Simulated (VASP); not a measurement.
# HfO₂: geometry relaxation (part 2 of 4)

HfO₂ (P4₂/nmc, 6 atoms in the cell); Kohn-Sham DFT of a periodic cell, PBE, VASP PAW PBE potentials, recommended, no spin polarisation (VASP 6.6.1); cutoff 600 eV, 6×6×4 k-mesh, Gaussian smearing of 0.02 eV. The structure derives from a Materials Project entry.

Geometry of the input (Å; fractional positions):
```
3.6033  0.0000  0.0000
0.0000  3.6033  0.0000
0.0000  0.0000  5.2506
Hf 0.5000  0.5000  0.5000
Hf 0.0000  0.0000  0.0000
O  0.0000  0.5000  0.6950
O  0.5000  0.0000  0.8050
O  0.5000  0.0000  0.3050
O  0.0000  0.5000  0.1950
```

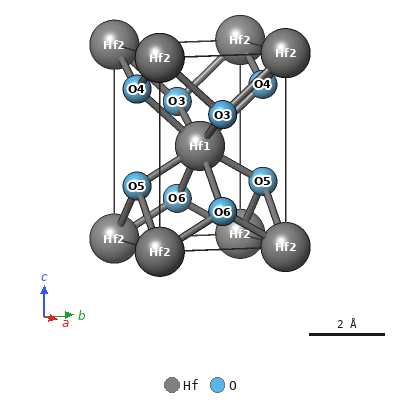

Figure 1. The structure as given in the input (ball-and-stick view of the cell of the calculation, seen slightly off an axis; atoms are numbered from 1 in the order of the input).

### Parts of OUTCAR, continued
```
   k-points           NKPTS =     30   k-points in BZ     NKDIM =     30   number of bands    NBANDS=     26
   number of dos      NEDOS =    301   number of ions     NIONS =      6
   total plane-waves  NPLWV =  37800
   dimension x,y,z NGX =    30 NGY =   30 NGZ =   42
   dimension x,y,z NGXF=    60 NGYF=   60 NGZF=   84
   ions per type =               2   4
   NGX,Y,Z   is equivalent  to a cutoff of  13.84, 13.84, 13.30 a.u.
   NGXF,Y,Z  is equivalent  to a cutoff of  27.68, 27.68, 26.60 a.u.
 SYSTEM =  HfO2
   PREC   = accura    normal or accurate (medium, high low for compatibility)
   ISTART =      0    job   : 0-new  1-cont  2-samecut
   ICHARG =      2    charge: 1-file 2-atom 10-const
   ISPIN  =      1    spin polarized calculation?
   LNONCOLLINEAR =      F non collinear calculations
   LSORBIT =      F    spin-orbit coupling
   LASPH  =      T    aspherical Exc in radial PAW
   ENCUT  =  600.0 eV  44.10 Ry    6.64 a.u.   7.20  7.20 10.49*2*pi/ulx,y,z
   NELM   =    100;   NELMIN=  2; NELMDL= -5     # of ELM steps
   EDIFF  = 0.1E-06   stopping-criterion for ELM
   LREAL  =      F    real-space projection
   EDIFFG = -.5E-02   stopping-criterion for IOM
   NSW    =    100    number of steps for IOM
   IBRION =      2    ionic relax: 0-MD 1-quasi-New 2-CG
   NFREE  =      1    steps in history (QN), initial steepest desc. (CG)
   ISIF   =      3    stress and relaxation
   ISYM   =      2    0-nonsym 1-usesym 2-fastsym
   POTIM  = 0.5000    time-step for ionic-motion
   TEBEG  =    0.0;   TEEND  =   0.0 temperature during run
   PSTRESS=    0.0 pullay stress
   NELECT =      44.0000    total number of electrons
   NUPDOWN=      -1.0000    fix difference up-down
   EMIN   =  10.00;   EMAX   =-10.00  energy-range for DOS
   EFERMI =   0.00;   METHOD = LEGACY
   ISMEAR =     0;   SIGMA  =   0.02  broadening in eV -4-tet -1-fermi 0-gaus
   EFERMI_NEDOS =   21; number of points for ismear=-14 and -15
   IALGO  =     68    algorithm
   IMIX   =      4    mixing-type and parameters
     AMIX     =   0.40;   BMIX     =  1.00
     AMIX_MAG =   1.60;   BMIX_MAG =  1.00
  volume/ion in A,a.u.               =      11.36        76.68
  Fermi-wavevector in a.u.,A,eV,Ry     =   1.414774  2.673536 27.233239  2.001587
  Thomas-Fermi vector in A             =   2.536282
   LORBIT       =      0    0 simple, 1 ext, 2 COOP (PROOUT), +10 PAW based schemes
   GGA     = PE    functional components
   LHFCALC =     F    Hartree Fock is set to
   AEXX    =    0.0000 exact exchange contribution
   IVDW    =     0    specifies the selected vdW correction
   LEPSILON=     F    determine dielectric tensor
   LRPA    =     F    only Hartree local field effects (RPA)
 conjugate gradient relaxation of ions
 non-spin polarized calculation
 RMM-DIIS sequential band-by-band and
 Gauss-broadening in eV      SIGMA  =   0.02
  energy-cutoff  :      600.00
  volume of cell :       68.17
 maximum number of plane-waves:      2302
 NGX is ok and might be reduce to    30
   NGX = 15   NGY = 15   NGZ = 21

--------------------------------------- Ionic step        1  -------------------------------------------

 number of electron      44.0000007 magnetization

 Free energy of the ion-electron system (eV)
  ---------------------------------------------------
  ext. energy  EPLUGINS =         0.00000000
  ---------------------------------------------------
  free energy    TOTEN  =       -60.70658939 eV

  energy without entropy =      -60.70658939  energy(sigma->0) =      -60.70658939

------------------------ aborting loop because EDIFF is reached ----------------------------------------

  FORCE on cell =-STRESS in cart. coord.  units (eV):
  Direction    XX          YY          ZZ          XY          YZ          ZX
  --------------------------------------------------------------------------------------
  -------------------------------------------------------------------------------------
  Total       -1.4090440     -1.4090440     -1.2635206      0.0000000      0.0000000      0.0000000
  in kB      -33.1146014    -33.1146014    -29.6945881      0.0000000      0.0000000      0.0000000
  external PRESSURE =     -31.9745970 kB  Pullay stress =       0.0000000 kB

 VOLUME and BASIS-vectors are now :
 -----------------------------------------------------------------------------
  energy-cutoff  :      600.00
  volume of cell :       68.17
      direct lattice vectors                 reciprocal lattice vectors
     3.603314770  0.000000000  0.000000000     0.277522244  0.000000000  0.000000000
     0.000000000  3.603314770  0.000000000     0.000000000  0.277522244  0.000000000
     0.000000000  0.000000000  5.250627233     0.000000000  0.000000000  0.190453436

 POSITION                                       TOTAL-FORCE (eV/Angst)
 -----------------------------------------------------------------------------------
      1.80166      1.80166      2.62531        -0.000000      0.000000      0.000000
      0.00000      0.00000      0.00000        -0.000000     -0.000000      0.000000
      0.00000      1.80166      3.64925         0.000000     -0.000000     -0.074381
      1.80166      0.00000      4.22670        -0.000000      0.000000      0.074381
      1.80166      0.00000      1.60138         0.000000      0.000000      0.074381
      0.00000      1.80166      1.02393        -0.000000      0.000000     -0.074381
 -----------------------------------------------------------------------------------
    total drift:                                0.000000     -0.000000      0.000000

  FREE ENERGIE OF THE ION-ELECTRON SYSTEM (eV)
  ---------------------------------------------------
  free  energy   TOTEN  =       -60.7065893936 eV

  energy  without entropy=      -60.7065893936  energy(sigma->0) =      -60.70658939

--------------------------------------- Ionic step        2  -------------------------------------------

 number of electron      44.0000020 magnetization

------------------------ aborting loop because EDIFF is reached ----------------------------------------

  FORCE on cell =-STRESS in cart. coord.  units (eV):
  Direction    XX          YY          ZZ          XY          YZ          ZX
  --------------------------------------------------------------------------------------
  -------------------------------------------------------------------------------------
  Total        2.2843638      2.2843638      1.8348938      0.0000000      0.0000000     -0.0000000
  in kB       55.4870500     55.4870500     44.5694535      0.0000000      0.0000000     -0.0000000
  external PRESSURE =      51.8478512 kB  Pullay stress =       0.0000000 kB

 VOLUME and BASIS-vectors are now :
 -----------------------------------------------------------------------------
  energy-cutoff  :      600.00
  volume of cell :       65.96
      direct lattice vectors                 reciprocal lattice vectors
     3.562491604  0.000000000  0.000000000     0.280702416  0.000000000  0.000000000
     0.000000000  3.562491604  0.000000000     0.000000000  0.280702416  0.000000000
     0.000000000  0.000000000  5.197284724     0.000000000  0.000000000  0.192408162

 POSITION                                       TOTAL-FORCE (eV/Angst)
 -----------------------------------------------------------------------------------
      1.78125      1.78125      2.59864         0.000000     -0.000000     -0.000000
      3.56249      3.56249      0.00000         0.000000     -0.000000     -0.000000
      0.00000      1.78125      3.60862         0.000000      0.000000      0.133646
      1.78125      0.00000      4.18731         0.000000      0.000000     -0.133646
      1.78125      0.00000      1.58866         0.000000      0.000000     -0.133646
      3.56249      1.78125      1.00998         0.000000     -0.000000      0.133646
 -----------------------------------------------------------------------------------
    total drift:                                0.000000      0.000000     -0.000000

  FREE ENERGIE OF THE ION-ELECTRON SYSTEM (eV)
  ---------------------------------------------------
  free  energy   TOTEN  =       -60.6941371645 eV

  energy  without entropy=      -60.6941371645  energy(sigma->0) =      -60.69413716

--------------------------------------- Ionic step        3  -------------------------------------------

 number of electron      44.0000014 magnetization

------------------------ aborting loop because EDIFF is reached ----------------------------------------

  FORCE on cell =-STRESS in cart. coord.  units (eV):
  Direction    XX          YY          ZZ          XY          YZ          ZX
  --------------------------------------------------------------------------------------
  -------------------------------------------------------------------------------------
  Total        0.0214571      0.0214571     -0.0625225      0.0000000      0.0000000      0.0000000
  in kB        0.5109089      0.5109089     -1.4887083      0.0000000      0.0000000      0.0000000
  external PRESSURE =      -0.1556302 kB  Pullay stress =       0.0000000 kB

 VOLUME and BASIS-vectors are now :
 -----------------------------------------------------------------------------
  energy-cutoff  :      600.00
  volume of cell :       67.29
      direct lattice vectors                 reciprocal lattice vectors
     3.587086009  0.000000000  0.000000000     0.278777815  0.000000000  0.000000000
     0.000000000  3.587086009  0.000000000     0.000000000  0.278777815  0.000000000
     0.000000000  0.000000000  5.229421556     0.000000000  0.000000000  0.191225739

 POSITION                                       TOTAL-FORCE (eV/Angst)
 -----------------------------------------------------------------------------------
      1.79354      1.79354      2.61471         0.000000     -0.000000      0.000000
      0.00000      0.00000      0.00000        -0.000000      0.000000      0.000000
      0.00000      1.79354      3.63311         0.000000     -0.000000      0.005133
      1.79354      0.00000      4.21102        -0.000000      0.000000     -0.005133
      1.79354      0.00000      1.59631         0.000000     -0.000000     -0.005133
      0.00000      1.79354      1.01840        -0.000000     -0.000000      0.005133
 -----------------------------------------------------------------------------------
    total drift:                                0.000000     -0.000000      0.000000

  FREE ENERGIE OF THE ION-ELECTRON SYSTEM (eV)
  ---------------------------------------------------
  free  energy   TOTEN  =       -60.7158060484 eV

  energy  without entropy=      -60.7158060484  energy(sigma->0) =      -60.71580605

--------------------------------------- Ionic step        4  -------------------------------------------

 number of electron      44.0000014 magnetization

------------------------ aborting loop because EDIFF is reached ----------------------------------------

  FORCE on cell =-STRESS in cart. coord.  units (eV):
  Direction    XX          YY          ZZ          XY          YZ          ZX
  --------------------------------------------------------------------------------------
  -------------------------------------------------------------------------------------
  Total        0.0477953      0.0477953     -0.0409815      0.0000000      0.0000000      0.0000000
  in kB        1.1383400      1.1383400     -0.9760559      0.0000000      0.0000000      0.0000000
  external PRESSURE =       0.4335414 kB  Pullay stress =       0.0000000 kB

 VOLUME and BASIS-vectors are now :
 -----------------------------------------------------------------------------
  energy-cutoff  :      600.00
  volume of cell :       67.27
      direct lattice vectors                 reciprocal lattice vectors
     3.586761433  0.000000000  0.000000000     0.278803042  0.000000000  0.000000000
     0.000000000  3.586761433  0.000000000     0.000000000  0.278803042  0.000000000
     0.000000000  0.000000000  5.228997443     0.000000000  0.000000000  0.191241249

 POSITION                                       TOTAL-FORCE (eV/Angst)
 -----------------------------------------------------------------------------------
      1.79338      1.79338      2.61450         0.000000     -0.000000     -0.000000
      3.58676      3.58676      0.00000         0.000000      0.000000     -0.000000
      0.00000      1.79338      3.63279         0.000000      0.000000      0.006774
      1.79338      0.00000      4.21071        -0.000000      0.000000     -0.006774
      1.79338      0.00000      1.59621         0.000000      0.000000     -0.006774
      3.58676      1.79338      1.01829        -0.000000     -0.000000      0.006774
 -----------------------------------------------------------------------------------
    total drift:                                0.000000      0.000000     -0.000000

  FREE ENERGIE OF THE ION-ELECTRON SYSTEM (eV)
  ---------------------------------------------------
  free  energy   TOTEN  =       -60.7158037726 eV

  energy  without entropy=      -60.7158037726  energy(sigma->0) =      -60.71580377

--------------------------------------- Ionic step        5  -------------------------------------------

 number of electron      44.0000014 magnetization

------------------------ aborting loop because EDIFF is reached ----------------------------------------

  FORCE on cell =-STRESS in cart. coord.  units (eV):
  Direction    XX          YY          ZZ          XY          YZ          ZX
  --------------------------------------------------------------------------------------
  -------------------------------------------------------------------------------------
  Total       -0.0330718     -0.0330718     -0.0326453      0.0000000      0.0000000      0.0000000
  in kB       -0.7873663     -0.7873663     -0.7772121      0.0000000      0.0000000      0.0000000
  external PRESSURE =      -0.7839816 kB  Pullay stress =       0.0000000 kB

 VOLUME and BASIS-vectors are now :
 -----------------------------------------------------------------------------
  energy-cutoff  :      600.00
  volume of cell :       67.30
      direct lattice vectors                 reciprocal lattice vectors
     3.587975916  0.000000000  0.000000000     0.278708671  0.000000000  0.000000000
     0.000000000  3.587975916  0.000000000     0.000000000  0.278708671  0.000000000
     0.000000000  0.000000000  5.227479309     0.000000000  0.000000000  0.191296788

 POSITION                                       TOTAL-FORCE (eV/Angst)
 -----------------------------------------------------------------------------------
      1.79399      1.79399      2.61374         0.000000      0.000000      0.000000
      0.00000      0.00000      5.22748         0.000000     -0.000000      0.000000
      0.00000      1.79399      3.63202         0.000000      0.000000      0.004986
      1.79399      0.00000      4.20920        -0.000000      0.000000     -0.004986
      1.79399      0.00000      1.59546         0.000000     -0.000000     -0.004986
      0.00000      1.79399      1.01828         0.000000      0.000000      0.004986
 -----------------------------------------------------------------------------------
    total drift:                                0.000000     -0.000000      0.000000

  FREE ENERGIE OF THE ION-ELECTRON SYSTEM (eV)
  ---------------------------------------------------
  free  energy   TOTEN  =       -60.7158251889 eV

  energy  without entropy=      -60.7158251889  energy(sigma->0) =      -60.71582519

--------------------------------------- Ionic step        6  -------------------------------------------

 number of electron      44.0000014 magnetization

------------------------ aborting loop because EDIFF is reached ----------------------------------------
```

Cost: the PBE cell relaxation behind this (6 atoms in its input) took 4.7 min (wall time) on one MPI rank of Intel Xeon Platinum 8488C (Sapphire Rapids). Launch command: `mpirun -np 1 vasp_std > vasp.out`. The host was shared with other jobs, which can slow a run.
